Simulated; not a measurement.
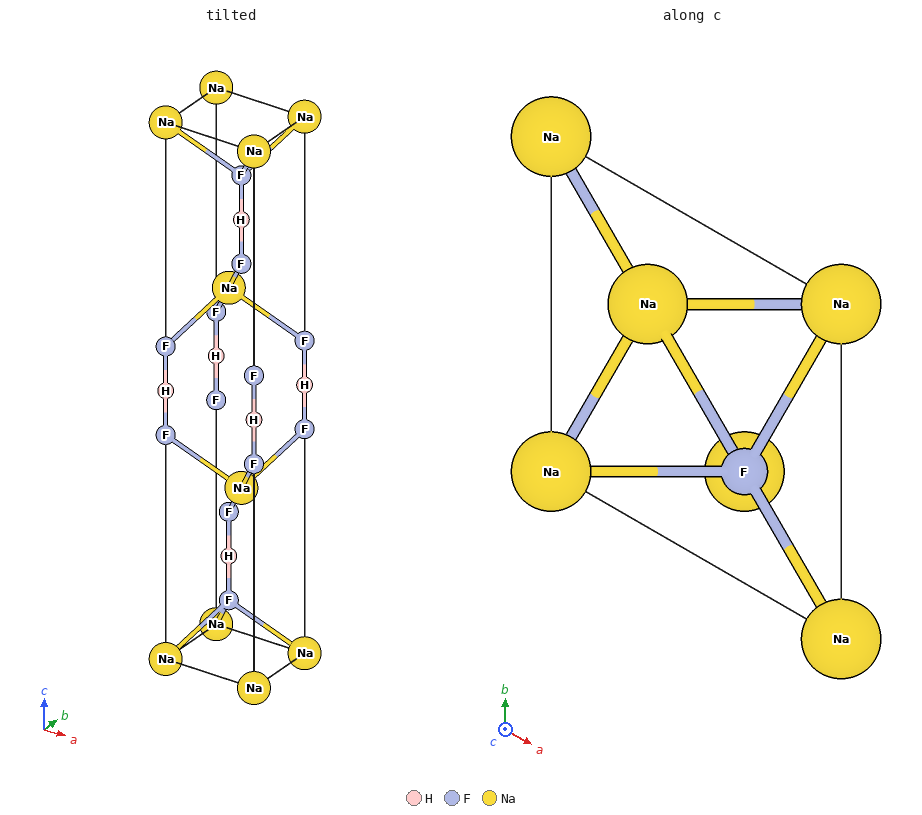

A ball-and-stick rendering, viewed slightly off an axis and along the c axis. The wireframe shows the conventional unit cell. Cell: a = 3.53 Å, b = 3.53 Å, c = 13.95 Å, α = 90.00°, β = 90.00°, γ = 120.00°.

The structure is a structure as deposited in the Crystallography Open Database, scaled to 104.5 % of the listed volume; no relaxation was done. It went into a calculation with the program.

Q: Notes on the structure:

A: This is NaHF2. Its lattice is rhombohedral (trigonal R), its space group R-3m (No. 166). The arrangement is known as delafossite (3R) type. The cell has 12 atoms, namely 3 Na, 3 H, 6 F. Counting atoms within bonding range gives coordination numbers of Na 6, H 2 and F 4.

Computational set-up: DFT, PAW plane waves, r2SCAN, a cutoff energy of 500 eV, k-points about 0.23 Å⁻¹ apart, Fermi-Dirac smearing of 0.1 eV, no spin polarisation.

Q: Is the electronic structure metallic or gapped?

A: An insulator at this level, with a gap of 7.56 eV on the k-mesh.

Q: State the Bader charges by element.

A: Na +0.91 e; H +0.73 e; F -0.82 e.

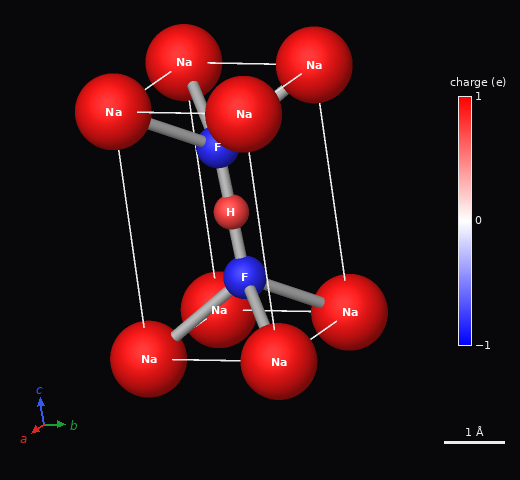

The atoms coloured by those charges. The run's cell of 4 atoms is drawn in a reduced setting, so axes and origin can differ from the first picture.

Q: Do the forces and the stress vanish for this geometry?

A: No. The largest force is 0.22 eV/Å, on F. The pressure is -2.8 GPa, so the cell would contract. The stress isn't hydrostatic: its largest component is 4.4 GPa in size.

The run behind this (4 atoms in its input) took 34 s of wall time on one thread (processor not recorded). The command was `dft run input.yaml --threads 1 --pin off --max-ram 2560MiB --backend cpu --events-out ev --progress --plain --runs-dir out`. The program was a development build.
